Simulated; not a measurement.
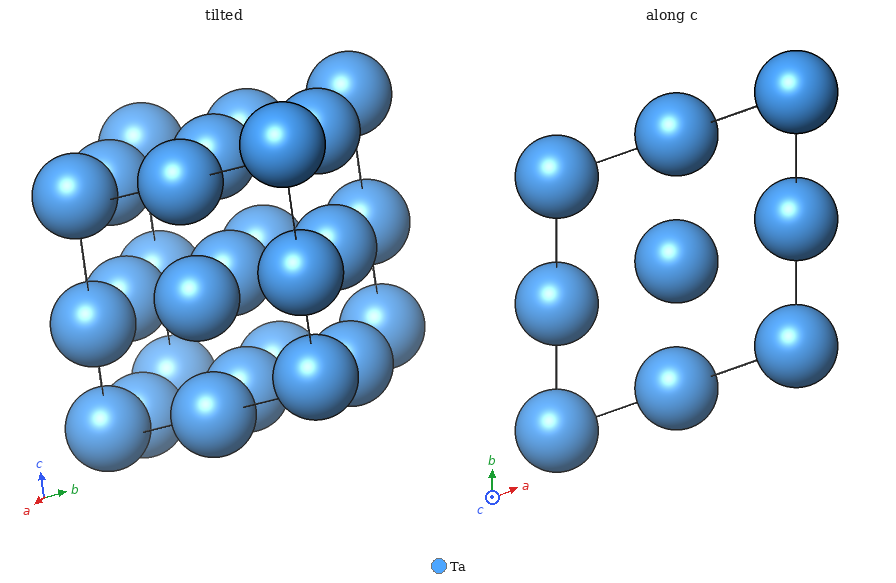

The crystal in a spheres-only representation, seen slightly off an axis and along the c axis. The simulation cell is outlined; an atom on or near a face, edge or corner is repeated at each equivalent position.

The calculation's input:
```yaml
crystal:
  lattice:
    - [0.0, 4.22, 4.22]
    - [4.22, 0.0, 4.22]
    - [4.22, 4.22, 0.0]
  atoms:
    - { symbol: Ta, position: [0.0, 0.0, 0.0502682546] }
    - { symbol: Ta, position: [0.0, 0.0, 0.5] }
    - { symbol: Ta, position: [0.0, 0.5, 0.0] }
    - { symbol: Ta, position: [0.0, 0.5, 0.5] }
    - { symbol: Ta, position: [0.5, 0.0, 0.0] }
    - { symbol: Ta, position: [0.5, 0.0, 0.5] }
    - { symbol: Ta, position: [0.5, 0.5, 0.0] }
    - { symbol: Ta, position: [0.5, 0.5, 0.5] }
basis:
  ecutwfc: 500
kpoints:
  mp_grid: { grid: [10, 10, 10] }
hamiltonian:
  xc: r2scan
scf:
  occupations: { method: gaussian, width: 0.15 }
output:
  forces: true
  stress: true
  eigenvalues: true
```
Run as:
```sh
dft run input.yaml --threads 2 --pin off --max-ram 5120MiB --backend cpu --events-out ev --progress --plain --runs-dir out
```

The numbers come from an electronic-structure code, DFT r2SCAN, scalar-relativistic, plane waves, PAW, using wavefunction cutoff 500 eV, a 10×10×10 mesh of k-points, Gaussian smearing of 0.15 eV, no spin polarisation.

### How large a gap does the method give, if there is one?

No gap: in this calculation bands cross the Fermi level.

### Which way would the volume go on relaxing?

The computed pressure is -0.4 GPa (stretched: it would shrink).

The structure was taken from a structure as deposited in the Crystallography Open Database. The cell was then strained or its atoms displaced on purpose. It went into a calculation with the program.

At this level of theory the run's own cell isn't at rest (forces up to 2.5 eV/Å), so its distances can differ from those at equilibrium, the more so the softer the solid.

The r2SCAN single point behind this (8 atoms in its input) took 43 s of wall time on 2 threads of virtual AMD Turin (Zen 5), with a peak memory of 1.7 GiB. The host was shared, so the time is rough. The program was a development build.
